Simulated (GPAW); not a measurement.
# Cr (P6_3/mmc) in GPAW: a series of runs

The runs below take Cr through relaxation of cell and atoms, with PBEsol.

All numbers are computed with GPAW 26.7.0; they aren't measurements. Logs are shortened: lines on timing, memory, paths and dates and some standing lists are left out, and cuts for length are marked. The log counts tension as positive stress, the text compression.

### 1 The structure

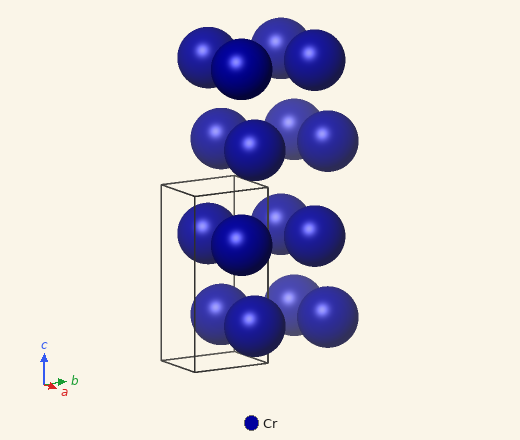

The structure, seen slightly off an axis (chromium blue).

This isn't the form of Cr at room conditions, which is bcc.

### 2 Relaxation of cell and atoms, PBEsol, collinear spin, ferromagnetic start

Contents of run.py:

```python
from ase import Atoms
from ase.filters import FrechetCellFilter
from ase.io import write
from ase.optimize import BFGS
from gpaw import GPAW, PW, setup_paths

setup_paths.insert(0, '.')

atoms = Atoms(['Cr', 'Cr'],
              cell=[[2.714, 0.0, 0.0],
                    [-1.357, 2.3503929459, 0.0],
                    [0.0, 0.0, 4.41]],
              scaled_positions=[[0.6666666667, 0.3333333333, 0.75],
                                [0.3333333333, 0.6666666667, 0.25]],
              pbc=True)
atoms.set_initial_magnetic_moments([3.0, 3.0])

calc = GPAW(mode=PW(600),
            xc='PBEsol',
            kpts={'size': (8, 8, 5), 'gamma': True},
            occupations={'name': 'fermi-dirac', 'width': 0.05},
            nbands=17,
            convergence={'density': 1e-05, 'forces': 0.0001},
            maxiter=150,
            txt='gpaw.txt')
atoms.calc = calc
opt = BFGS(FrechetCellFilter(atoms), trajectory='relax.traj', logfile='-')
done = opt.run(fmax=0.02, steps=60)
calc.write('gs.gpw')
write('result.traj', atoms)
print('Converged:', done)
print('Cell:', atoms.cell.cellpar().round(4))
print('Volume:', round(atoms.get_volume(), 4))
print(atoms.get_scaled_positions().round(5))
```

Potentials or basis: PAW data sets generated in the run's folder for this functional, pw.

Launch:

```bash
> gpaw-setup -f PBEsol Cr
> OMP_NUM_THREADS=1 python run.py
```

gpaw.txt:

```text
__  _  _
 | _ |_)|_||  |
 |__||  | ||/\| - 26.7.0

Input parameters:
  mode=PW(ecut=600.0),
  convergence={'density': 1e-05, 'forces': 0.0001},
  kpts=MonkhorstPack(size=(8, 8, 5), gamma=True),
  maxiter=150,
  nbands=17,
  occupations=Occupations(name='fermi-dirac', width=0.05),
  xc=XC(name='PBEsol')

Diagonalizing LCAO Hamiltonian
Converting LCAO to pw mode

          Cr

        Cr

Atoms  # Å, Bohr magnetons
|   | symbol |         x |        y |        z |    initial magnetic moments |
|---|--------|-----------|----------|----------|-----------------------------|
| 0 |     Cr |  1.357000 | 0.783464 | 3.307500 | ( 0.0000,  0.0000,  3.0000) |
| 1 |     Cr | -0.000000 | 1.566929 | 1.102500 | ( 0.0000,  0.0000,  3.0000) |
[... 199 lines left out ...]
No gap
No difference between direct/indirect transitions

Stress tensor  # eV/Ang^3
|         x |         y |        z |
|-----------|-----------|----------|
|  0.202680 | -0.000000 | 0.000000 |
| -0.000000 |  0.202680 | 0.000000 |
|  0.000000 |  0.000000 | 0.185752 |

Forces  # eV/Ang
|        x |        y |        z |
|----------|----------|----------|
| -0.00000 | -0.00000 | -0.00000 |  # Cr   0
|  0.00000 | -0.00000 |  0.00000 |  # Cr   1
[... 212 lines left out ...]
No gap
No difference between direct/indirect transitions

Stress tensor  # eV/Ang^3
|         x |         y |        z |
|-----------|-----------|----------|
|  0.180982 | -0.000000 | 0.000000 |
| -0.000000 |  0.180982 | 0.000000 |
|  0.000000 |  0.000000 | 0.134503 |

Forces  # eV/Ang
|        x |        y |        z |
|----------|----------|----------|
| -0.00000 |  0.00000 |  0.00000 |  # Cr   0
|  0.00000 | -0.00000 | -0.00000 |  # Cr   1
[... 7 lines left out ...]
Atoms  # Å, Bohr magnetons
|   | symbol |         x |        y |        z |    initial magnetic moments |
|---|--------|-----------|----------|----------|-----------------------------|
| 0 |     Cr |  1.220223 | 0.704496 | 3.044284 | ( 0.0000,  0.0000,  0.5771) |
| 1 |     Cr | -0.000000 | 1.408992 | 1.014761 | ( 0.0000,  0.0000,  0.5771) |

Unit cell  # Å
| periodic |         x |        y |         z |  lengths |     angles |
|----------|-----------|----------|-----------|----------|------------|
|      yes |  2.440446 | 0.000000 |  0.000000 | 2.440446 |  90.000000 |
|      yes | -1.220223 | 2.113488 | -0.000000 | 2.440446 |  90.000000 |
|      yes | -0.000000 | 0.000000 |  4.059045 | 4.059045 | 120.000000 |

Number of symmetries: 12
Symmetry operations  # r_c * U_cc + t_c -> r_c
|    | kind |            matrix            |
|----|------|------------------------------|
|  0 |  σ   |  1, 1, 0,  0,-1, 0,  0, 0, 1 |
|  1 |  S6  |  1, 1, 0, -1, 0, 0,  0, 0,-1 |
|  2 |  E   |  1, 0, 0,  0, 1, 0,  0, 0, 1 |
|  3 |  C2  |  1, 0, 0, -1,-1, 0,  0, 0,-1 |
|  4 |  C2  |  0, 1, 0,  1, 0, 0,  0, 0,-1 |
|  5 |  C3  |  0, 1, 0, -1,-1, 0,  0, 0, 1 |
|  6 |  S6  |  0,-1, 0,  1, 1, 0,  0, 0,-1 |
|  7 |  σ   |  0,-1, 0, -1, 0, 0,  0, 0, 1 |
|  8 |  σ   | -1, 0, 0,  1, 1, 0,  0, 0, 1 |
[... 420 lines left out ...]
Atoms  # Å, Bohr magnetons
|   | symbol |         x |        y |        z |    initial magnetic moments |
|---|--------|-----------|----------|----------|-----------------------------|
| 0 |     Cr |  1.254377 | 0.724215 | 3.140129 | ( 0.0000,  0.0000, -0.0000) |
| 1 |     Cr | -0.000000 | 1.448430 | 1.046710 | ( 0.0000,  0.0000, -0.0000) |

Unit cell  # Å
| periodic |         x |        y |         z |  lengths |     angles |
|----------|-----------|----------|-----------|----------|------------|
|      yes |  2.508755 | 0.000000 | -0.000000 | 2.508755 |  90.000000 |
|      yes | -1.254377 | 2.172645 |  0.000000 | 2.508755 |  90.000000 |
|      yes | -0.000000 | 0.000000 |  4.186839 | 4.186839 | 120.000000 |

Number of symmetries: 12
Symmetry operations  # r_c * U_cc + t_c -> r_c
|    | kind |            matrix            |
|----|------|------------------------------|
|  0 |  σ   |  1, 1, 0,  0,-1, 0,  0, 0, 1 |
|  1 |  S6  |  1, 1, 0, -1, 0, 0,  0, 0,-1 |
|  2 |  E   |  1, 0, 0,  0, 1, 0,  0, 0, 1 |
|  3 |  C2  |  1, 0, 0, -1,-1, 0,  0, 0,-1 |
|  4 |  C2  |  0, 1, 0,  1, 0, 0,  0, 0,-1 |
|  5 |  C3  |  0, 1, 0, -1,-1, 0,  0, 0, 1 |
|  6 |  S6  |  0,-1, 0,  1, 1, 0,  0, 0,-1 |
|  7 |  σ   |  0,-1, 0, -1, 0, 0,  0, 0, 1 |
|  8 |  σ   | -1, 0, 0,  1, 1, 0,  0, 0, 1 |
[... 194 lines left out ...]
Atoms  # Å, Bohr magnetons
|   | symbol |         x |        y |        z |    initial magnetic moments |
|---|--------|-----------|----------|----------|-----------------------------|
| 0 |     Cr |  1.238603 | 0.715108 | 3.166662 | ( 0.0000,  0.0000, -0.0000) |
| 1 |     Cr | -0.000000 | 1.430215 | 1.055554 | ( 0.0000,  0.0000, -0.0000) |

Unit cell  # Å
| periodic |         x |         y |        z |  lengths |     angles |
|----------|-----------|-----------|----------|----------|------------|
|      yes |  2.477205 | -0.000000 | 0.000000 | 2.477205 |  90.000000 |
|      yes | -1.238603 |  2.145323 | 0.000000 | 2.477205 |  90.000000 |
|      yes | -0.000000 |  0.000000 | 4.222217 | 4.222217 | 120.000000 |

Number of symmetries: 12
Symmetry operations  # r_c * U_cc + t_c -> r_c
|    | kind |            matrix            |
|----|------|------------------------------|
|  0 |  σ   |  1, 1, 0,  0,-1, 0,  0, 0, 1 |
|  1 |  S6  |  1, 1, 0, -1, 0, 0,  0, 0,-1 |
|  2 |  E   |  1, 0, 0,  0, 1, 0,  0, 0, 1 |
|  3 |  C2  |  1, 0, 0, -1,-1, 0,  0, 0,-1 |
|  4 |  C2  |  0, 1, 0,  1, 0, 0,  0, 0,-1 |
|  5 |  C3  |  0, 1, 0, -1,-1, 0,  0, 0, 1 |
|  6 |  S6  |  0,-1, 0,  1, 1, 0,  0, 0,-1 |
|  7 |  σ   |  0,-1, 0, -1, 0, 0,  0, 0, 1 |
|  8 |  σ   | -1, 0, 0,  1, 1, 0,  0, 0, 1 |
[... 113 lines left out ...]
SCF iterations
|iter     | |      energy | eigst |  dens |force |  magmom |
|---------|-|-------------|-------|-------|------|---------|
|iter:   1| |  -19.336373 | -0.34 |       |      |  -0.0000|
|iter:   2| |  -19.333274 | -3.09 | -1.65 |      |  -0.0000|
|iter:   3| |  -19.319380 | -2.46 | -1.69 |      |  -0.0000|
|iter:   4| |  -19.319023 | -3.66 | -2.30 |      |  +0.0000|
|iter:   5| |  -19.319109c| -4.51 | -2.67 |      |  +0.0000|
|iter:   6| |  -19.319148c| -5.24 | -3.16 |      |  +0.0000|
|iter:   7| |  -19.319146c| -6.58 | -4.04 |      |  +0.0000|
|iter:   8| |  -19.319146c| -7.12 | -4.37 |      |  +0.0000|
|iter:   9| |  -19.319146c| -7.81c| -5.42c|      |  +0.0000|
|iter:  10| |  -19.319146c| -8.19c| -5.61c|-3.56 |  +0.0000|
|iter:  11| |  -19.319146c| -8.76c| -6.00c|-6.10c|  +0.0000|

Converged in 11 steps
Energy contributions relative to reference atoms: (reference = -57106.248222)

Energy contributions:
  Kinetic:         -22.491392
  Coulomb:          12.466875
  Zero:              0.437183
  External:          0.000000
  Xc:               -9.714953
  Entropy:          -0.033718
  Spinorbit:         0.000000
  ----------------------------
  Free energy:     -19.336004
  Extrapolated:    -19.319146
[... 256 lines left out ...]
Stress tensor  # eV/Ang^3
|         x |         y |         z |
|-----------|-----------|-----------|
| -0.034250 | -0.000000 |  0.000000 |
|  0.000000 | -0.034250 |  0.000000 |
| -0.000000 |  0.000000 | -0.060177 |

Forces  # eV/Ang
|       x |        y |        z |
|---------|----------|----------|
| 0.00000 |  0.00000 |  0.00001 |  # Cr   0
| 0.00000 | -0.00000 | -0.00001 |  # Cr   1

Interpolating wave functions to new cell

          Cr
[... 226 lines left out ...]
Atoms  # Å, Bohr magnetons
|   | symbol |         x |        y |        z |    initial magnetic moments |
|---|--------|-----------|----------|----------|-----------------------------|
| 0 |     Cr |  1.227026 | 0.708424 | 3.289839 | ( 0.0000,  0.0000, -0.0000) |
| 1 |     Cr | -0.000000 | 1.416848 | 1.096614 | ( 0.0000,  0.0000, -0.0000) |

Unit cell  # Å
| periodic |         x |         y |        z |  lengths |     angles |
|----------|-----------|-----------|----------|----------|------------|
|      yes |  2.454052 | -0.000000 | 0.000000 | 2.454052 |  90.000000 |
|      yes | -1.227026 |  2.125272 | 0.000000 | 2.454052 |  90.000000 |
|      yes | -0.000000 |  0.000000 | 4.386453 | 4.386453 | 120.000000 |

Number of symmetries: 12
Symmetry operations  # r_c * U_cc + t_c -> r_c
|    | kind |            matrix            |
|----|------|------------------------------|
|  0 |  σ   |  1, 1, 0,  0,-1, 0,  0, 0, 1 |
|  1 |  S6  |  1, 1, 0, -1, 0, 0,  0, 0,-1 |
|  2 |  E   |  1, 0, 0,  0, 1, 0,  0, 0, 1 |
|  3 |  C2  |  1, 0, 0, -1,-1, 0,  0, 0,-1 |
|  4 |  C2  |  0, 1, 0,  1, 0, 0,  0, 0,-1 |
|  5 |  C3  |  0, 1, 0, -1,-1, 0,  0, 0, 1 |
|  6 |  S6  |  0,-1, 0,  1, 1, 0,  0, 0,-1 |
|  7 |  σ   |  0,-1, 0, -1, 0, 0,  0, 0, 1 |
|  8 |  σ   | -1, 0, 0,  1, 1, 0,  0, 0, 1 |
[... 174 lines left out ...]
No gap
No difference between direct/indirect transitions

Stress tensor  # eV/Ang^3
|        x |         y |         z |
|----------|-----------|-----------|
| 0.003001 |  0.000000 |  0.000000 |
| 0.000000 |  0.003001 | -0.000000 |
| 0.000000 | -0.000000 | -0.000432 |

Forces  # eV/Ang
|        x |        y |        z |
|----------|----------|----------|
| -0.00000 | -0.00000 |  0.00003 |  # Cr   0
| -0.00000 |  0.00000 | -0.00003 |  # Cr   1
[... 215 lines left out ...]
Forces  # eV/Ang
|        x |       y |        z |
|----------|---------|----------|
|  0.00000 | 0.00000 | -0.00003 |  # Cr   0
| -0.00000 | 0.00000 |  0.00003 |  # Cr   1

# Writing to gs.gpw (mode='')
```

Wall time 2.9 min (1 thread of Arm Neoverse V2, shared host); peak memory 0.32 GiB.

What came out:

| Item | Value |
| --- | --- |
| Free energy | -19.3723 eV |
| Relaxed volume | 11.43 Å³/atom |
| Relaxed cell | a = 2.452 Å, b = 2.452 Å, c = 4.390 Å, α = 90.00°, β = 90.00°, γ = 120.00° |
| Space group after relaxing | P6_3/mmc (No. 194) |
| Energy gained by relaxing | 358.8 meV/atom |
| Ionic steps | 10 |
| Pressure after relaxing | 0.0 GPa |
| Band gap on the k mesh | none (metal or under the smearing width) |
| Net moment | 0.00 μB per cell |

Step by step:
```tsv
step	energy change (eV)	largest force (eV/Å)	pressure (GPa)	volume (Å³)
1	0.0000	0.0000	-31.57	28.13
2	-0.2856	0.0000	-26.51	26.51
3	-0.5064	0.0000	26.35	20.94
4	-0.6477	0.0000	-3.61	23.15
5	-0.6593	0.0000	-0.06	22.82
6	-0.6788	0.0000	4.37	22.44
7	-0.6996	0.0000	6.87	22.26
8	-0.7120	0.0000	4.10	22.50
9	-0.7175	0.0000	-0.30	22.88
10	-0.7175	0.0000	0.00	22.85
```

Final structure:
```
CELL_PARAMETERS angstrom
2.45173 0.00000 0.00000
-1.22586 2.12326 0.00000
0.00000 0.00000 4.39036
ATOMIC_POSITIONS crystal
Cr 0.66667 0.33333 0.75000
Cr 0.33333 0.66667 0.25000
```

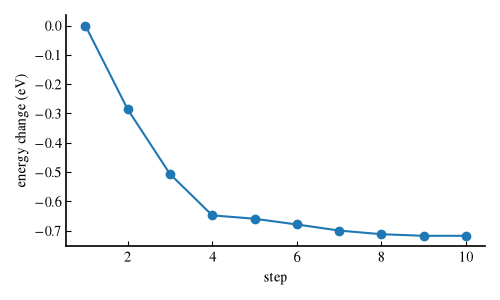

Energy along the run.

Caveat: each step starts from the last one's moments, so a moment once lost doesn't come back; the starting moments collapsed, and a magnetic state may lie lower; later steps reuse the first step's grids; the volume moved by over 15 % at a fixed basis, so the end points are rough; the volume moved by -19 % from the deposited cell, more than functionals usually miss. Zero-point motion and thermal expansion aren't in these numbers.

### 3 Relaxation of cell and atoms, PBEsol, collinear spin, ferromagnetic start, target pressure 2 GPa, at which the enthalpy is minimised

Changes to run.py since step 2:

```diff
@@ -4,2 +4,3 @@
 from ase.optimize import BFGS
+from ase.units import GPa
 from gpaw import GPAW, PW, setup_paths
@@ -26,3 +27,3 @@
 atoms.calc = calc
-opt = BFGS(FrechetCellFilter(atoms), trajectory='relax.traj', logfile='-')
+opt = BFGS(FrechetCellFilter(atoms, scalar_pressure=2 * GPa), trajectory='relax.traj', logfile='-')
 done = opt.run(fmax=0.02, steps=60)
```

Potentials or basis: PAW data sets generated in the run's folder for this functional, pw.

Launch:

```bash
> gpaw-setup -f PBEsol Cr
> OMP_NUM_THREADS=1 python run.py
```

Run time: 3 min. Hardware: 1 thread of Arm Neoverse V2, shared host; peak memory 0.27 GiB.

The run converged. Its results:

```
Free energy                                            : -19.3705 eV
Relaxed volume                                         : 11.34 Å³/atom
Relaxed cell                                           : a = 2.446 Å, b = 2.446 Å, c = 4.377 Å, α = 90.00°, β = 90.00°, γ = 120.00°
Space group after relaxing                             : P6_3/mmc (No. 194)
Energy change on relaxing (the enthalpy is what falls) : -358.0 meV/atom
Ionic steps                                            : 10
Pressure after relaxing                                : 2.0 GPa
Band gap on the k mesh                                 : none (metal or under the smearing width)
Net moment                                             : 0.00 μB per cell
```

Step by step:
```tsv
step	energy change (eV)	largest force (eV/Å)	pressure (GPa)	volume (Å³)
1	0.0000	0.0000	-31.57	28.13
2	-0.3014	0.0000	-26.22	26.41
3	-0.4461	0.0000	32.37	20.60
4	-0.6506	0.0000	-2.01	23.00
5	-0.6588	0.0000	1.91	22.65
6	-0.6723	0.0000	6.12	22.30
7	-0.6907	0.0000	8.87	22.10
8	-0.7057	0.0000	6.30	22.32
9	-0.7162	0.0000	1.77	22.70
10	-0.7160	0.0000	2.00	22.68
```

Final structure:
```
CELL_PARAMETERS angstrom
2.44601 0.00000 0.00000
-1.22300 2.11830 0.00000
0.00000 0.00000 4.37675
ATOMIC_POSITIONS crystal
Cr 0.66667 0.33333 0.75000
Cr 0.33333 0.66667 0.25000
```

Levels at points of the mesh, in eV from the Fermi level:
Spin up:
```tsv
k point	band 2	band 3	band 4	band 5	band 6	band 7	band 8	band 9	band 10	band 11
(0.00, 0.00, 0.00)	-4.22	-1.32	-0.42	-0.42	-0.22	-0.07	-0.07	1.05	1.05	2.25
(0.50, 0.50, 0.00)	-3.65	-3.62	-1.06	-0.59	-0.33	-0.25	2.36	2.97	3.10	4.32
```
Spin down:
```tsv
k point	band 4	band 5	band 6	band 7	band 8	band 9
(0.00, 0.00, 0.00)	-0.42	-0.42	-0.22	-0.07	-0.07	1.05
(0.50, 0.50, 0.00)	-1.06	-0.59	-0.33	-0.25	2.36	2.97
```

Caveat: each step starts from the last one's moments, so a moment once lost doesn't come back; the starting moments collapsed, and a magnetic state may lie lower; later steps reuse the first step's grids; the volume moved by over 15 % at a fixed basis, so the end points are rough. Zero-point motion and thermal expansion aren't in these numbers.
